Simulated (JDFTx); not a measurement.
**TiNCl: geometry relaxation (part 4 of 4)**

Continued. System: TiNCl (Pmmn, 6 atoms in the cell). Method: Kohn-Sham DFT of a periodic cell, LDA, PseudoDojo-SR-LDA-0.4.1-standard (JDFTx 1.7.0 (patched build)); cutoff 1142.88 eV, 3×3×2 k-mesh, fermi-dirac of 0.05 eV. The structure derives from an entry of the Crystallography Open Database. The run did not end well. The settings are looser than a standard set-up, so the numbers are not reference values.

Geometry of the input (Å; fractional positions):
```
3.2580  0.0000  0.0000
0.0000  3.9370  0.0000
0.0000  0.0000  7.8030
Ti 0.5000  0.0000  0.9000
Ti 0.0000  0.5000  0.1000
Cl 0.0000  0.0000  0.6700
Cl 0.5000  0.5000  0.3300
N  0.0000  0.0000  0.0500
N  0.5000  0.5000  0.9500
```

## Log, continued
```
# Strain tensor in Cartesian coordinates:
[  -0.00780761            0            0  ]
[            0   -0.0195402            0  ]
[            0            0   -0.0275633  ]

# Stress tensor in Cartesian coordinates [Eh/a0^3]:
[ -1.42443e-06            0            0  ]
[            0 -8.92437e-06            0  ]
[            0            0  1.99361e-06  ]

# Ionic positions in lattice coordinates:
ion Ti   0.500000000000000   0.000000000000000   0.899222563078941 1
ion Ti   0.000000000000000   0.500000000000000   0.100777436921059 1
ion Cl   0.000000000000000   0.000000000000000   0.662189143963185 1
ion Cl   0.500000000000000   0.500000000000000   0.337810856036815 1
ion N   0.000000000000000   0.000000000000000   0.050136658856780 1
ion N   0.500000000000000   0.500000000000000   0.949863341143220 1

# Forces in Cartesian coordinates:
force Ti   0.000000000000000   0.000000000000000  -0.000353445174055 1
force Ti   0.000000000000000   0.000000000000000   0.000353445174055 1
force Cl   0.000000000000000   0.000000000000000  -0.000151179064149 1
force Cl   0.000000000000000   0.000000000000000   0.000151179064149 1
force N   0.000000000000000   0.000000000000000   0.000024864223675 1
force N   0.000000000000000   0.000000000000000  -0.000024864223674 1

# Energy components:
   Eewald =      -83.7689358784902680
       EH =       73.0963746627672748
     Eloc =     -204.7497579406231125
      Enl =        3.5254894463392583
      Exc =      -32.2869007273920303
 Exc_core =        5.3131750147079719
       KE =       71.5986799418461146
-------------------------------------
     Etot =     -167.2718754808447841
       TS =        0.0000279038905461
-------------------------------------
        F =     -167.2719033847353387

LatticeMinimize: Iter:  12  F: -167.271903384735339  |grad|_K:  8.666e-04  alpha:  1.000e+00  linmin: -9.698e-02

#--- Lowdin population analysis ---
# oxidation-state Ti +1.033 +1.033
# oxidation-state Cl -0.249 -0.249
# oxidation-state N -0.705 -0.705

-------- Electronic minimization -----------
Will mix electronic density at each iteration.
	FillingsUpdate:  mu: +0.267876570  nElectrons: 48.000000
	FillingsUpdate:  mu: +0.293127000  nElectrons: 48.000000
SCF: Cycle:  0   F: -167.239216464071660   dF: +1.765e-02   |Residual|: 8.868e-02   |deigs|: 6.490e-04
	FillingsUpdate:  mu: +0.280930314  nElectrons: 48.000000
SCF: Cycle:  1   F: -167.264064367927261   dF: -2.485e-02   |Residual|: 3.119e-02   |deigs|: 9.351e-03
	FillingsUpdate:  mu: +0.273826044  nElectrons: 48.000000
[... 25 further cycles ...]
SCF: Cycle: 27   F: -167.271862109931760   dF: -7.829e-10   |Residual|: 3.880e-05   |deigs|: 5.164e-07
	FillingsUpdate:  mu: +0.268885554  nElectrons: 48.000000
SCF: Cycle: 28   F: -167.271862110405777   dF: -4.740e-10   |Residual|: 3.708e-05   |deigs|: 2.707e-07
SCF: Converged (|Delta E|<1.000000e-09 for 2 iters).

Setting wave functions to eigenvectors of Hamiltonian
LatticeMinimize: 	Wolfe criterion not satisfied: alpha: 1  (E-E0)/|gdotd0|: 0.875736  gdotd/gdotd0: -2.82472 (taking cubic step)

-------- Electronic minimization -----------
Will mix electronic density at each iteration.
	FillingsUpdate:  mu: +0.268885554  nElectrons: 48.000000
	FillingsUpdate:  mu: +0.267236708  nElectrons: 48.000000
SCF: Cycle:  0   F: -167.271863176998551   dF: -4.570e-05   |Residual|: 3.723e-03   |deigs|: 4.913e-06
	FillingsUpdate:  mu: +0.267809217  nElectrons: 48.000000
SCF: Cycle:  1   F: -167.271902651509976   dF: -3.947e-05   |Residual|: 1.341e-03   |deigs|: 3.443e-04
	FillingsUpdate:  mu: +0.267979267  nElectrons: 48.000000
[... 15 further cycles ...]
SCF: Cycle: 17   F: -167.271909548077758   dF: -4.514e-10   |Residual|: 4.557e-06   |deigs|: 3.857e-07
	FillingsUpdate:  mu: +0.268167545  nElectrons: 48.000000
SCF: Cycle: 18   F: -167.271909548466823   dF: -3.891e-10   |Residual|: 2.673e-06   |deigs|: 3.319e-07
SCF: Converged (|Delta E|<1.000000e-09 for 2 iters).

Setting wave functions to eigenvectors of Hamiltonian
# Lattice vectors:
R =
[      6.10832            0            0  ]
[            0      7.30391            0  ]
[            0            0      14.3176  ]
unit cell volume = 638.774

# Strain tensor in Cartesian coordinates:
[  -0.00786271            0            0  ]
[            0   -0.0182717            0  ]
[            0            0   -0.0290213  ]

# Stress tensor in Cartesian coordinates [Eh/a0^3]:
[  9.66502e-08            0            0  ]
[            0  4.69011e-06            0  ]
[            0            0  2.00628e-06  ]

# Ionic positions in lattice coordinates:
ion Ti   0.500000000000000   0.000000000000000   0.899075629560308 1
ion Ti   0.000000000000000   0.500000000000000   0.100924370439692 1
ion Cl   0.000000000000000   0.000000000000000   0.661722192633512 1
ion Cl   0.500000000000000   0.500000000000000   0.338277807366488 1
ion N   0.000000000000000   0.000000000000000   0.050121870214986 1
ion N   0.500000000000000   0.500000000000000   0.949878129785014 1

# Forces in Cartesian coordinates:
force Ti   0.000000000000000   0.000000000000000   0.000138870674057 1
force Ti   0.000000000000000   0.000000000000000  -0.000138870674059 1
force Cl   0.000000000000000   0.000000000000000  -0.000176904973047 1
force Cl   0.000000000000000   0.000000000000000   0.000176904973046 1
force N   0.000000000000000   0.000000000000000   0.000241596801917 1
force N   0.000000000000000   0.000000000000000  -0.000241596801919 1

# Energy components:
   Eewald =      -84.0630992807132316
       EH =       72.8128042893739291
     Eloc =     -204.1676894829166713
      Enl =        3.5263145661851727
      Exc =      -32.2848632963200970
 Exc_core =        5.3131750103295925
       KE =       71.5914767462547843
-------------------------------------
     Etot =     -167.2718814478065497
       TS =        0.0000281006602702
-------------------------------------
        F =     -167.2719095484668230

LatticeMinimize: Iter:  13  F: -167.271909548466823  |grad|_K:  5.966e-04  alpha:  2.729e-01  linmin:  9.542e-03

#--- Lowdin population analysis ---
# oxidation-state Ti +1.034 +1.034
# oxidation-state Cl -0.249 -0.249
# oxidation-state N -0.705 -0.705

-------- Electronic minimization -----------
Will mix electronic density at each iteration.
	FillingsUpdate:  mu: +0.268167545  nElectrons: 48.000000
```

## Trajectory as extended XYZ (Å, eV, eV/Å), 14 frames, from step=0 to step=13
```
6
Lattice="3.2580 0.0000 0.0000 0.0000 3.9370 0.0000 0.0000 0.0000 7.8030" Properties=species:S:1:pos:R:3:forces:R:3 step=0 energy=-4551.62536
Ti    1.6290    0.0000    7.0227    0.0000   0.0000   0.6892
Ti    0.0000    1.9685    0.7803    0.0000   0.0000  -0.6892
Cl    0.0000    0.0000    5.2280    0.0000   0.0000   0.0289
Cl    1.6290    1.9685    2.5750    0.0000   0.0000  -0.0289
N     0.0000    0.0000    0.3901    0.0000   0.0000  -0.2208
N     1.6290    1.9685    7.4128    0.0000   0.0000   0.2208
6
Lattice="3.2537 0.0000 0.0000 0.0000 3.9290 0.0000 0.0000 0.0000 7.7959" Properties=species:S:1:pos:R:3:forces:R:3 step=1 energy=-4551.64751
Ti    1.6268    0.0000    7.0234    0.0000   0.0000   0.4660
Ti    0.0000    1.9645    0.7725    0.0000   0.0000  -0.4660
Cl    0.0000    0.0000    5.2235    0.0000   0.0000   0.0482
Cl    1.6268    1.9645    2.5723    0.0000   0.0000  -0.0482
N     0.0000    0.0000    0.3875    0.0000   0.0000  -0.1616
N     1.6268    1.9645    7.4084    0.0000   0.0000   0.1616
6
Lattice="3.2404 0.0000 0.0000 0.0000 3.9034 0.0000 0.0000 0.0000 7.7733" Properties=species:S:1:pos:R:3:forces:R:3 step=2 energy=-4551.68223
Ti    1.6202    0.0000    7.0150    0.0000   0.0000   0.0389
Ti    0.0000    1.9517    0.7583    0.0000   0.0000  -0.0389
Cl    0.0000    0.0000    5.2115    0.0000   0.0000   0.0125
Cl    1.6202    1.9517    2.5617    0.0000   0.0000  -0.0125
N     0.0000    0.0000    0.3814    0.0000   0.0000  -0.0060
N     1.6202    1.9517    7.3918    0.0000   0.0000   0.0060
6
Lattice="3.2344 0.0000 0.0000 0.0000 3.8884 0.0000 0.0000 0.0000 7.7633" Properties=species:S:1:pos:R:3:forces:R:3 step=3 energy=-4551.68923
Ti    1.6172    0.0000    7.0068    0.0000   0.0000  -0.0581
Ti    0.0000    1.9442    0.7565    0.0000   0.0000   0.0581
Cl    0.0000    0.0000    5.2055    0.0000   0.0000  -0.0289
Cl    1.6172    1.9442    2.5578    0.0000   0.0000   0.0289
N     0.0000    0.0000    0.3810    0.0000   0.0000   0.0287
N     1.6172    1.9442    7.3824    0.0000   0.0000  -0.0287
6
Lattice="3.2303 0.0000 0.0000 0.0000 3.8751 0.0000 0.0000 0.0000 7.7565" Properties=species:S:1:pos:R:3:forces:R:3 step=4 energy=-4551.69212
Ti    1.6152    0.0000    6.9995    0.0000   0.0000  -0.1115
Ti    0.0000    1.9375    0.7570    0.0000   0.0000   0.1115
Cl    0.0000    0.0000    5.1992    0.0000   0.0000  -0.0456
Cl    1.6152    1.9375    2.5574    0.0000   0.0000   0.0456
N     0.0000    0.0000    0.3817    0.0000   0.0000   0.0316
N     1.6152    1.9375    7.3748    0.0000   0.0000  -0.0316
6
Lattice="3.2270 0.0000 0.0000 0.0000 3.8621 0.0000 0.0000 0.0000 7.7490" Properties=species:S:1:pos:R:3:forces:R:3 step=5 energy=-4551.69322
Ti    1.6135    0.0000    6.9895    0.0000   0.0000  -0.1319
Ti    0.0000    1.9310    0.7594    0.0000   0.0000   0.1319
Cl    0.0000    0.0000    5.1898    0.0000   0.0000  -0.0530
Cl    1.6135    1.9310    2.5591    0.0000   0.0000   0.0530
N     0.0000    0.0000    0.3821    0.0000   0.0000   0.0254
N     1.6135    1.9310    7.3669    0.0000   0.0000  -0.0254
6
Lattice="3.2255 0.0000 0.0000 0.0000 3.8504 0.0000 0.0000 0.0000 7.7360" Properties=species:S:1:pos:R:3:forces:R:3 step=6 energy=-4551.69407
Ti    1.6127    0.0000    6.9709    0.0000   0.0000  -0.0848
Ti    0.0000    1.9252    0.7651    0.0000   0.0000   0.0848
Cl    0.0000    0.0000    5.1713    0.0000   0.0000  -0.0415
Cl    1.6127    1.9252    2.5647    0.0000   0.0000   0.0415
N     0.0000    0.0000    0.3811    0.0000   0.0000   0.0114
N     1.6127    1.9252    7.3549    0.0000   0.0000  -0.0114
6
Lattice="3.2328 0.0000 0.0000 0.0000 3.8612 0.0000 0.0000 0.0000 7.7107" Properties=species:S:1:pos:R:3:forces:R:3 step=7 energy=-4551.69638
Ti    1.6164    0.0000    6.9393    0.0000   0.0000   0.0910
Ti    0.0000    1.9306    0.7714    0.0000   0.0000  -0.0910
Cl    0.0000    0.0000    5.1396    0.0000   0.0000  -0.0089
Cl    1.6164    1.9306    2.5711    0.0000   0.0000   0.0089
N     0.0000    0.0000    0.3777    0.0000   0.0000   0.0026
N     1.6164    1.9306    7.3330    0.0000   0.0000  -0.0026
6
Lattice="3.2328 0.0000 0.0000 0.0000 3.8633 0.0000 0.0000 0.0000 7.7096" Properties=species:S:1:pos:R:3:forces:R:3 step=8 energy=-4551.69669
Ti    1.6164    0.0000    6.9415    0.0000   0.0000   0.0352
Ti    0.0000    1.9316    0.7681    0.0000   0.0000  -0.0352
Cl    0.0000    0.0000    5.1410    0.0000   0.0000  -0.0078
Cl    1.6164    1.9316    2.5687    0.0000   0.0000   0.0078
N     0.0000    0.0000    0.3785    0.0000   0.0000   0.0064
N     1.6164    1.9316    7.3311    0.0000   0.0000  -0.0064
6
Lattice="3.2320 0.0000 0.0000 0.0000 3.8628 0.0000 0.0000 0.0000 7.7024" Properties=species:S:1:pos:R:3:forces:R:3 step=9 energy=-4551.69705
Ti    1.6160    0.0000    6.9369    0.0000   0.0000  -0.0127
Ti    0.0000    1.9314    0.7655    0.0000   0.0000   0.0127
Cl    0.0000    0.0000    5.1367    0.0000   0.0000  -0.0173
Cl    1.6160    1.9314    2.5658    0.0000   0.0000   0.0173
N     0.0000    0.0000    0.3792    0.0000   0.0000   0.0129
N     1.6160    1.9314    7.3233    0.0000   0.0000  -0.0129
6
Lattice="3.2315 0.0000 0.0000 0.0000 3.8614 0.0000 0.0000 0.0000 7.6943" Properties=species:S:1:pos:R:3:forces:R:3 step=10 energy=-4551.69738
Ti    1.6158    0.0000    6.9292    0.0000   0.0000  -0.0262
Ti    0.0000    1.9307    0.7651    0.0000   0.0000   0.0262
Cl    0.0000    0.0000    5.1292    0.0000   0.0000  -0.0191
Cl    1.6158    1.9307    2.5652    0.0000   0.0000   0.0191
N     0.0000    0.0000    0.3794    0.0000   0.0000   0.0133
N     1.6158    1.9307    7.3150    0.0000   0.0000  -0.0133
6
Lattice="3.2308 0.0000 0.0000 0.0000 3.8580 0.0000 0.0000 0.0000 7.6654" Properties=species:S:1:pos:R:3:forces:R:3 step=11 energy=-4551.69831
Ti    1.6154    0.0000    6.9007    0.0000   0.0000  -0.0409
Ti    0.0000    1.9290    0.7647    0.0000   0.0000   0.0409
Cl    0.0000    0.0000    5.1013    0.0000   0.0000  -0.0190
Cl    1.6154    1.9290    2.5642    0.0000   0.0000   0.0190
N     0.0000    0.0000    0.3797    0.0000   0.0000   0.0117
N     1.6154    1.9290    7.2857    0.0000   0.0000  -0.0117
6
Lattice="3.2326 0.0000 0.0000 0.0000 3.8601 0.0000 0.0000 0.0000 7.5879" Properties=species:S:1:pos:R:3:forces:R:3 step=12 energy=-4551.70037
Ti    1.6163    0.0000    6.8232    0.0000   0.0000  -0.0182
Ti    0.0000    1.9300    0.7647    0.0000   0.0000   0.0182
Cl    0.0000    0.0000    5.0246    0.0000   0.0000  -0.0078
Cl    1.6163    1.9300    2.5633    0.0000   0.0000   0.0078
N     0.0000    0.0000    0.3804    0.0000   0.0000   0.0013
N     1.6163    1.9300    7.2075    0.0000   0.0000  -0.0013
6
Lattice="3.2324 0.0000 0.0000 0.0000 3.8651 0.0000 0.0000 0.0000 7.5765" Properties=species:S:1:pos:R:3:forces:R:3 step=13 energy=-4551.70054
Ti    1.6162    0.0000    6.8119    0.0000   0.0000   0.0071
Ti    0.0000    1.9325    0.7647    0.0000   0.0000  -0.0071
Cl    0.0000    0.0000    5.0136    0.0000   0.0000  -0.0091
Cl    1.6162    1.9325    2.5630    0.0000   0.0000   0.0091
N     0.0000    0.0000    0.3798    0.0000   0.0000   0.0124
N     1.6162    1.9325    7.1968    0.0000   0.0000  -0.0124
```

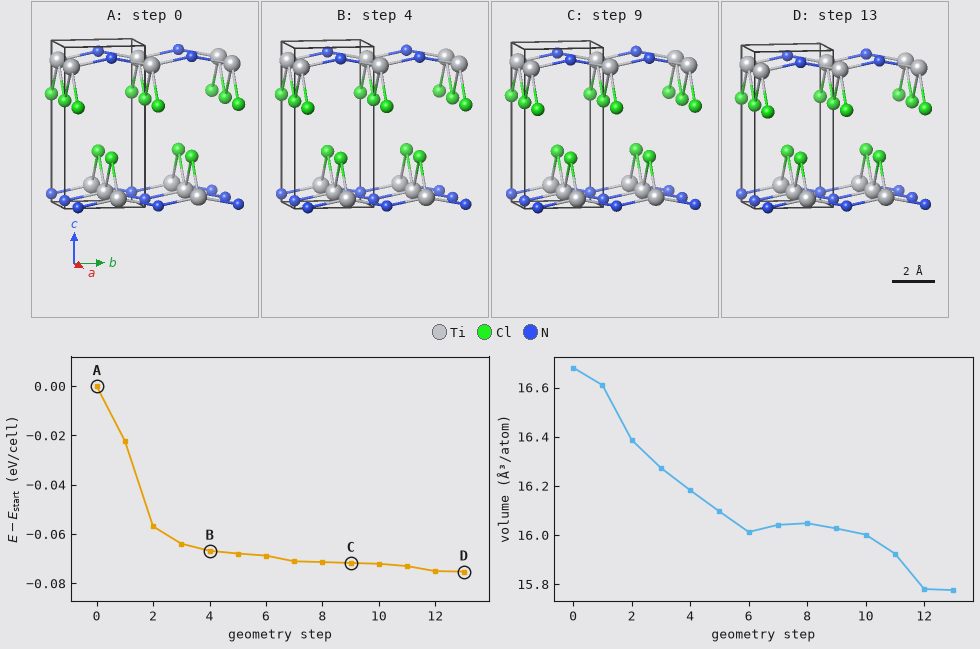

*Frames of the relaxation (ball-and-stick view of the cell of the calculation, repeated 2 × 2 × 1, seen slightly off an axis) above the curves, on which the letters mark them (steps are counted from 0).*

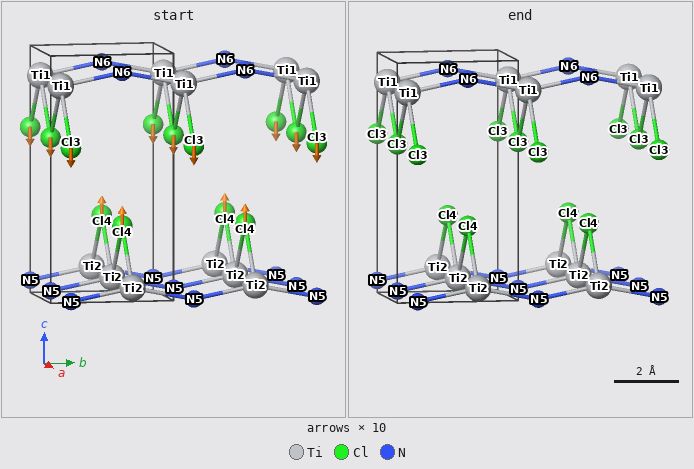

*Before (left) and after (right) the relaxation, at one scale (ball-and-stick view of the cell of the calculation, repeated 2 × 2 × 1, seen slightly off an axis). The orange arrows give the displacements (without the part carried along by the change of the cell), magnified 10 times.*

The run was cut off at its time limit before it had confirmed the relaxation, so the last structure need not be the relaxed one. The largest moves relative to the cell, 0.063 Å, are those of Cl3 and Cl4. By element the largest moves are Cl 0.063 Å, Ti 0.007 Å, N 0.001 Å. The drawn cell changes as follows: a 3.258 → 3.232 Å (−0.8 %), b 3.937 → 3.865 Å (−1.8 %), c 7.803 → 7.577 Å (−2.9 %); the volume changes by −5.4 %. Among the contacts that change: Ti1–Ti2 2.994 → 2.947 Å, Ti1–N6 2.007 → 1.970 Å, Ti1–N5 2.006 → 1.980 Å, Ti1–Cl3 2.424 → 2.418 Å. The space group stays Pmmn (No. 59). The energy falls by 75.2 meV per cell of the calculation in 13 geometry steps. The largest force component goes from 0.69 to 0.012 eV/Å. (Atoms are counted from 1 in the order of the input.)

## Outcome

| quantity | value |
| --- | --- |
| outcome | stopped at the time limit |
| space group (tolerance 0.01 Å) | Pmmn (59) |
| electrons treated | 48 |
| free energy | −4551.7005 eV |
| Fermi energy | 7.297 eV |
| pressure | −0.07 GPa |
| final volume | 94.66 Å³ |
| largest force (length of the vector) at the end | 0.012 eV/Å |
| final cell | a = 3.232 Å, b = 3.865 Å, c = 7.577 Å, α = 90.00°, β = 90.00°, γ = 90.00° |
| wall time | 31 min (CPU time 47 min) |
| peak memory | 0.2 GiB |

The run was cut off by its time limit, so the output is incomplete. Points of doubt noted for this run: coarse mesh.

Hardware: 2 threads of Intel Xeon Platinum 8375C (Ice Lake). The host was shared with other jobs.
